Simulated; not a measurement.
Take the following structure.

```xyz
4
Lattice="2.9439 0.0000 0.0000 -1.4720 2.5495 0.0000 0.0000 0.0000 10.0000" Properties=species:S:1:pos:R:3 pbc="T T T"
Ag    0.0000    1.6997    2.5000
Ag    1.4720    0.8498    7.5000
Ag    0.0000    0.0000    0.0000
Ag    0.0000    0.0000    5.0000
```

Q: Say what kind of structure these coordinates give.

A: The element is silver. It belongs to space group P6_3/mmc (No. 194) and has a primitive hexagonal lattice. This arrangement goes by the name double hexagonal close-packed (α-La type). The cell holds four atoms. Each Ag atom is coordinated by twelve Ag at 2.94 to 3.02 Å. The bonds build a three-dimensional framework.

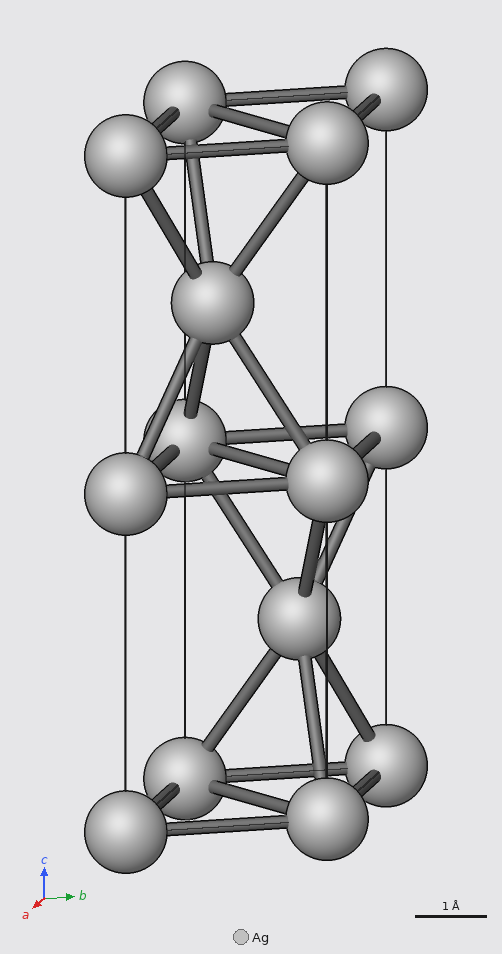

Shown here is a ball-and-stick view of the crystal, taken slightly off an axis. Thin lines show the conventional unit cell, with boundary atoms drawn in all their periodic places.

Origin of the cell: a structure as deposited in the Crystallography Open Database. The cell was then strained or its atoms displaced on purpose. It was the input of a calculation with the program.

Run time: the run behind this (4 atoms in its input) took 12 s of wall time on one thread of Arm Neoverse V1, with a peak memory of 0.46 GiB. The command was `dft run input.yaml --threads 1 --pin off --max-ram 4096MiB --backend cpu --events-out ev --progress --plain --runs-dir out`. The host was shared with other jobs. The program was a development build.
